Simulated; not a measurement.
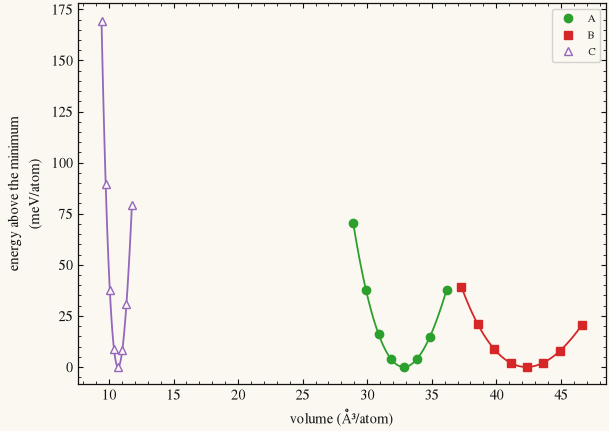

Plotted: energy above the minimum against volume, with one curve for each element, for Ca, Mn and Y (all in space group P6_3/mmc (No. 194)). The labels are replaced by letters.

Computed with an electronic-structure code: third-order Birch-Murnaghan fit to density functional energies at scaled volumes of the given relaxed cell, shape and atoms relaxed at each volume; energies count from the fitted minimum; plane waves with PAW datasets, Γ-centred k mesh. Level: PBE, no spin polarisation.

```tsv
setting	value
wave cutoff	420 eV
occupations	Gaussian
smearing width	0.1 eV
```

**Which letter stands for which compound?**

A: Y; B: Ca; C: Mn.

Caveats: no spin polarisation, a magnetic state may lie lower (Mn).

Time and hardware: 23 of the runs behind this (inputs of 2 atoms) needed 10 to 29 s of wall time each (median 14 s), on one thread of Arm Neoverse V2. The hosts were shared, and the program was a development build.
